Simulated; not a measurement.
The structure in question:

```
Si
1.0
     3.84552   -2.22021   -3.13478
    -0.00005    4.44050   -3.13489
     3.84561    2.22021    3.13489
Si
8
Direct
  0.24988 0.24996 0.25012
  0.99996 0.00004 0.00004
  0.49996 0.50004 0.00004
  0.49996 0.00004 0.50004
  0.74988 0.74996 0.25012
  0.74988 0.24996 0.75012
  0.24988 0.74996 0.75012
  0.99996 0.50004 0.50004
```

### What crystal do these data define?

The element is silicon. Within 0.01 Å the space group is Fd-3m (No. 227), face-centred cubic: diamond. The cell holds eight atoms. Around each Si lie four Si in a tetrahedral arrangement at 2.35 Å. The bonds build a three-dimensional framework.

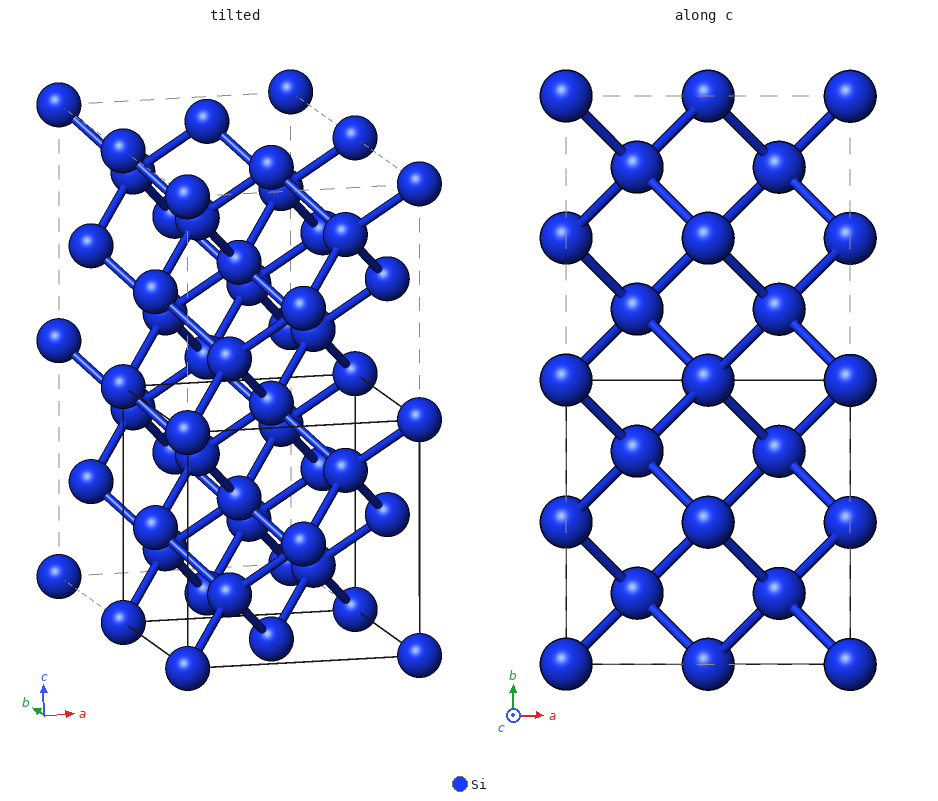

Crystal structure, ball-and-stick style, seen slightly off an axis and along the c axis. The solid frame is a single drawn cell (a repeat of the simulation cell) within a 1×2×2 block. Colours: silicon blue.

It goes back to a structure based on an entry of the Crystallography Open Database. The picture shows the end point of a geometry optimisation with DFT PBEsol, scalar-relativistic, plane waves, PAW.

The PBEsol cell relaxation behind this (2 atoms in its input) took 17 s of wall time on one thread (processor not recorded). The program was a development build.
